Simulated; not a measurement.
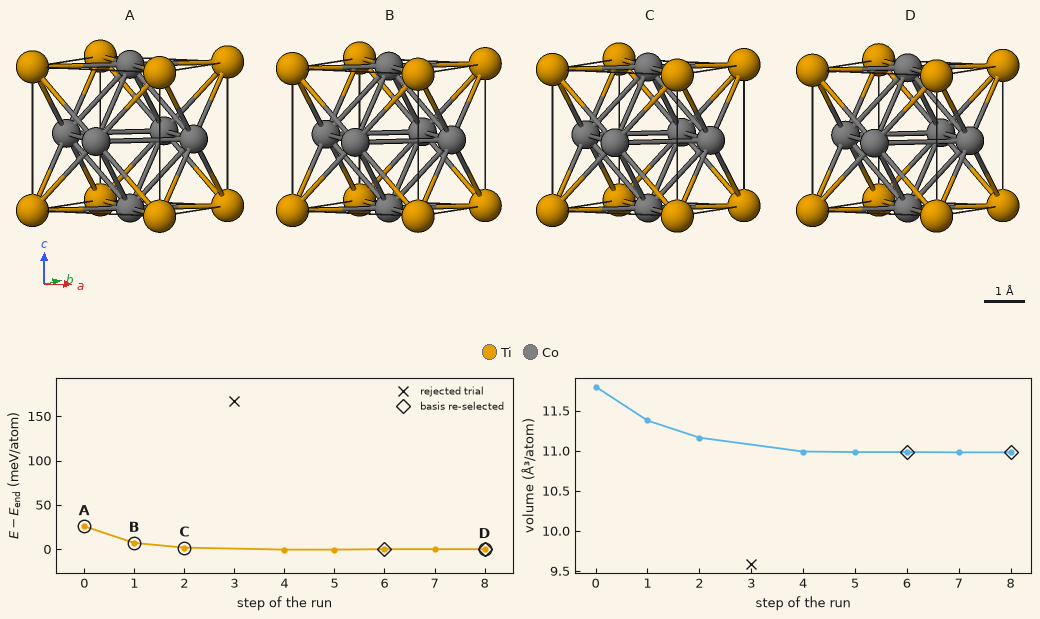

Frames of a relaxation of a crystal of TiCo₃ (set up in Pm-3m), marked on the history of the run. Style: ball-and-stick. Shown: the cell of the calculation, from a free direction.

Case: relaxed functional: PBEsol.

The calculation used an electronic-structure code, DFT PBEsol, scalar-relativistic, plane waves, PAW.

The input:
```yaml
crystal:
  lattice:
    - [3.614, 0.0, 0.0]
    - [0.0, 3.614, 0.0]
    - [0.0, 0.0, 3.614]
  atoms:
    - { symbol: Ti, position: [0.0, 0.0, 0.0], spin: -0.42 }
    - { symbol: Co, position: [0.0, 0.5, 0.5], spin: 1.21 }
    - { symbol: Co, position: [0.5, 0.0, 0.5], spin: 1.21 }
    - { symbol: Co, position: [0.5, 0.5, 0.0], spin: 1.21 }
basis:
  ecutwfc: 420
kpoints:
  mp_grid: { grid: [12, 12, 12] }
hamiltonian:
  xc: pbesol
scf:
  occupations: { method: gaussian, width: 0.1 }
output:
  forces: true
  stress: true
  eigenvalues: true
  populations: true
magnetization:
  spin_polarized: true
relax:
  adjacent_minimum: "off"
  f_tol: 0.01
  max_steps: 60
  cell: { stress_tol: 0.05 }
```

Launched with:
```bash
dft run input.yaml --threads 1 --pin off --max-ram 2560MiB --backend cpu --events-out ev --progress --plain --runs-dir out
```

### What happens along the run?

No atom moves by more than 0.005 Å relative to the cell. Cell: a = b = c 3.614 → 3.528 Å (−2.4 %). Volume −6.9 %. Some distances before and after: Ti1–Co2 2.555 → 2.495 Å, Co2–Co3 2.555 → 2.495 Å. The space group stays Pm-3m (No. 221). The energy falls by 25.9 meV per atom in 5 accepted moves (8 points after the start). All forces vanish by symmetry, so only the cell relaxes. Pressure: −10.27 GPa at the start and 0.00 GPa at the end. The line search rejected the trial step at point 3 of the run, counted from 0. The SCF was repeated twice at an unchanged geometry on a basis and grid sized afresh for the cell, which shifted the energy by 0.5 meV per atom at most. The program noted that the starting moments weren't kept. Cost: 8.2 min on 1 thread of Intel(R) Xeon(R) Platinum 8488C (Sapphire Rapids), on a shared host, peak memory 1.2 GiB. From step 0 to 1: volume −3.6 %, energy −18.8 meV per atom. From step 1 to 2: volume −1.9 %, energy −5.3 meV per atom. From step 2 to 8: volume −1.6 %, energy −1.8 meV per atom.

```csv
step,"E − E(0), meV/atom","pressure, GPa","volume, Å³/atom",note
0,0.00,-10.27,11.801,
1,-18.80,-3.58,11.378,
2,-24.11,-3.67,11.164,
3,140.82,43.75,9.582,rejected
4,-26.36,-0.15,10.991,
5,-26.37,0.00,10.984,
6,-25.86,-0.07,10.984,"same geometry, new basis"
7,-25.87,0.00,10.981,
8,-25.86,0.00,10.981,"same geometry, new basis"
```
